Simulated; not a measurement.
# Energy of GaN along a strain of the cell

System: GaN (Cmc2₁, 4 atoms in the cell).
Method: DFT r2SCAN, scalar-relativistic, plane waves, PAW, no spin polarisation.

The 6 runs differ only in the geometry, by a strain of the cell at fixed fractional positions. Against run 4, the strain is εyy = η. The structure derives from an entry of the Crystallography Open Database.

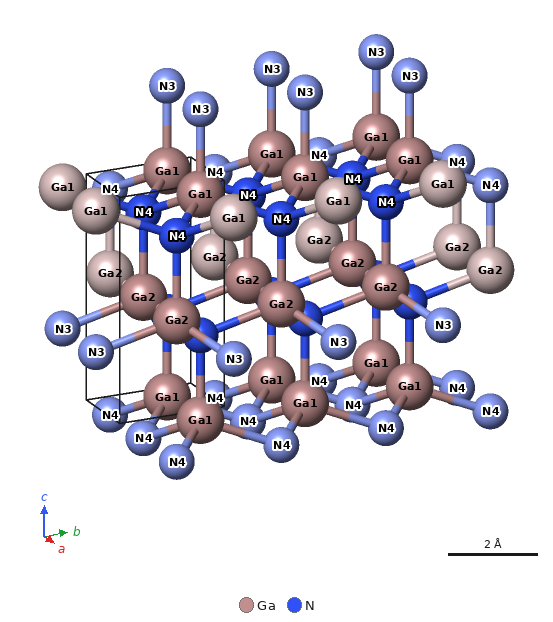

Figure 1. The structure of run 4 (ball-and-stick view of the cell of the calculation, repeated 2 × 3 × 1, seen slightly off an axis; neighbours outside the cell are drawn fainter; atoms are numbered from 1 in the order of the input). An atom can appear more than once, as a periodic image.

## Input of run 4
```yaml
crystal:
  lattice:
    - [3.1799996605, 0.0, 0.0]
    - [-1.5899998303, 2.8090396998, 0.0]
    - [0.0, 0.0, 5.166]
  atoms:
    - { symbol: Ga, position: [0.3333333333, 0.6666666667, 0.0] }
    - { symbol: Ga, position: [0.6666666667, 0.3333333333, 0.5] }
    - { symbol: "N", position: [0.3333333333, 0.6666666667, 0.375] }
    - { symbol: "N", position: [0.6666666667, 0.3333333333, 0.875] }
basis:
  ecutwfc: 500
kpoints:
  mp_grid: { grid: [12, 12, 6] }
hamiltonian:
  xc: r2scan
scf:
  occupations: { method: gaussian, width: 0.05 }
output:
  forces: true
  stress: true
  eigenvalues: true
```

Command:
```bash
dft run input.yaml --threads 1 --pin off --max-ram 2560MiB --backend cpu --events-out ev --progress --plain --runs-dir out
```

Run 2 differs from it as follows:
```diff
-    - [-1.5899998303, 2.8090396998, 0.0]
+    - [-1.5899998303, 2.6988812802, 0.0]
```

## Results, with one run withheld

| run | strain parameter η (%) | free energy per atom, from the lowest run given (meV) | pressure (GPa) | gap on the mesh (eV) |
| --- | --- | --- | --- | --- |
| 1 | −5.8824 | 25.85 | 10.31 | 2.50 |
| 2 | −3.9216 | ? | ? | ? |
| 3 | −2.9412 | 0.00 | 3.14 | 2.42 |
| 4 | 0.0000 | 3.33 | −2.63 | 2.22 |
| 5 | 0.9804 | 9.88 | −4.29 | 2.13 |
| 6 | 1.9608 | 18.82 | −5.83 | 2.04 |

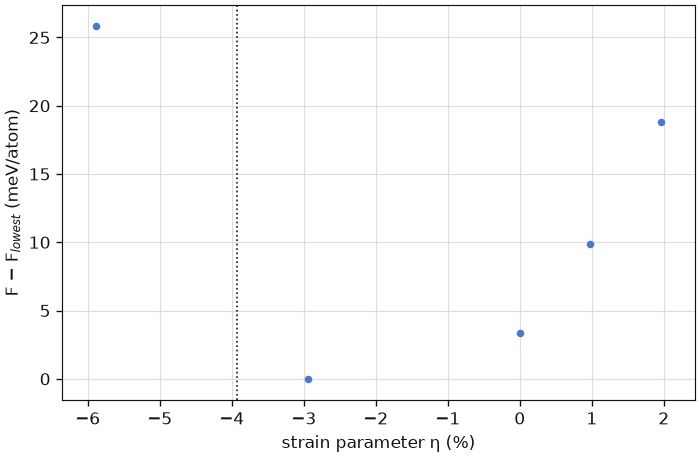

Figure 2. Free energy per atom of the runs given; the dotted line marks run 2.

Fit the runs given and predict run 2.

A cubic polynomial in the coordinate, fitted to the 5 runs given, misses them by at most 0.01 meV per atom. With x = η + 1.1765, it reads F = −1.1267 + 2.0943 x + 1.4805 x² − 0.038823 x³ (meV per atom). At run 2 it gives 5.08 meV per atom, and the run itself gives 5.05. The fit has its minimum at η = −1.8651 %. The gap on the mesh goes, without turning, from 2.50 eV in run 1 to 2.04 eV in run 6; run 2 has 2.45 eV. These are gaps of this functional on this mesh, which can miss the band edges; they aren't the measured gap.

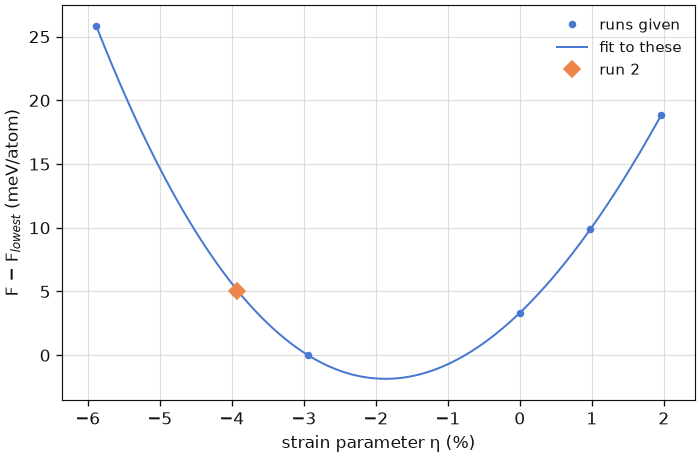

Figure 3. The fit and the withheld run.

## Output, shortened to warnings, some set-up lines, iterations and results (run 2)
```
Basis set: ecut = 500 eV, 1107 PW (Γ), exchange–correlation on 96×96×160 points (64 copies of the dense FFT grid, shifted against one another)
Symmetry: 4 space group operations
k-points: 172 of 864 (time reversal used)
Initial density: superposition of atomic densities (neutral atoms: chi_scale 0, normalization atom), corrected by the library's trained network
[...]
SCF iter   1: F=—  HF=-8352.676699 eV  |F-HF|=—  |Δ(HF+E_count)|=         —  Δρ=1.26e-2  dr2=2.68e-2  dr2_τ=2.08e-1  ethr=1.77e-3  ⟨swp⟩=5.0  Hψ=15343  notcnv=0
SCF iter   2: F=—  HF=-8352.744993 eV  |F-HF|=—  |Δ(HF+E_count)|=   6.83e-2  Δρ=5.95e-3  dr2=9.63e-3  dr2_τ=3.30e-4  ethr=7.45e-5  ⟨swp⟩=2.0  Hψ=8944  notcnv=0
SCF iter   3: F=—  HF=-8352.744405 eV  |F-HF|=—  |Δ(HF+E_count)|=   5.89e-4  Δρ=3.77e-3  dr2=2.72e-3  dr2_τ=8.76e-5  ethr=2.68e-5  ⟨swp⟩=2.3  Hψ=6623  notcnv=0
SCF iter   4: F=—  HF=-8352.744431 eV  |F-HF|=—  |Δ(HF+E_count)|=   2.61e-5  Δρ=6.34e-4  dr2=1.16e-4  dr2_τ=9.92e-6  ethr=7.55e-6  ⟨swp⟩=1.0  Hψ=3784  notcnv=0
SCF iter   5: F=—  HF=-8352.744428 eV  |F-HF|=—  |Δ(HF+E_count)|=   2.20e-6  Δρ=1.56e-4  dr2=5.83e-6  dr2_τ=8.14e-7  ethr=3.23e-7  ⟨swp⟩=2.0  Hψ=6862  notcnv=0
SCF iter   6: F=—  HF=-8352.744433 eV  |F-HF|=—  |Δ(HF+E_count)|=   4.07e-6  Δρ=6.59e-5  dr2=2.03e-6  dr2_τ=9.63e-8  ethr=1.62e-8  ⟨swp⟩=3.0  Hψ=6880  notcnv=0
SCF iter   7: F=-8352.744432 eV  HF=-8352.744432 eV  |F-HF|=1.27e-8  |Δ(HF+E_count)|=   2.82e-7  Δρ=1.14e-5  dr2=5.30e-8  dr2_τ=7.73e-10  ethr=2.78e-10  ⟨swp⟩=3.0  Hψ=15449  …
SCF 1 converged in 7 iterations: F = -8352.744432 eV  dr2 = 5.30e-8
SCF converged after 7 iterations
Free energy (F): -8352.744432 eV
Harris-Foulkes:  -8352.744432 eV  (|F-HF|=1.27e-8)
Internal energy: -8352.744432 eV  (E = F + TS)
E sigma→0 (E₀):  -8352.744432 eV
Fermi energy:    11.167098 eV
--- Per-component energies (eV) ---
  E_band       = -17.072234
  E_kinetic    = 496.600305
  E_local      = -3863.606680  (includes V_loc(G=0)·N_el)
  E_nonlocal   = 953.118270
  E_hartree    = 1786.950741
  E_xc         = -244.401851
  E_vxc        = -288.442538  (∫ρ·V_xc dr)
  E_paw        = -4274.564436  (= ΣΔE_a)
  E_vpaw       = -904.358889  (= ΣTr[D̂ρ^β])
  E_aug_tail   = -0.000042  (compensation charges beyond the density's cutoff)
  E_vtau       = 15.722609  (kinetic-family band-sum trace: ∫τ·v_τ [+ j·A + Jᵃ·Aᵃ] dr)
  E_ewald      = -3205.475469
  E_core_change = -1.365269  (= ΣΔE_core)
  E_smearing   = -0.000000  (= −TS)
  E_closure    = -0.000000  (closes the sum)
  Σ components = -8352.744432   (vs F -8352.744432, Δ=0.00e0)
--- Forces (eV/Å), atoms counted from 1 ---
  atom   1  Ga     0.00000000    -0.19512256    -0.01950602
  atom   2  Ga    -0.00000000     0.19512256    -0.01950602
  atom   3  N      0.00000000    -0.22460781     0.01949516
  atom   4  N     -0.00000000     0.22460781     0.01949516
  max |Σ_I F_I| component: 2.17e-5 eV/Å
--- Stress (GPa, compression-positive) ---
        2.659359      -0.000000       0.000000
       -0.000000       9.559034      -0.000000
        0.000000      -0.000000       3.863826
  P = ⅓ Tr σ = 5.3607 GPa (53.607 kbar)
```

Cost: 6 timed runs behind this (r2SCAN single point; inputs of 4 atoms) took 23 to 27 s of wall time each (median 26 s), on one thread of Intel Xeon at 2.7 GHz. The hosts were shared with other jobs. The program was a development build.
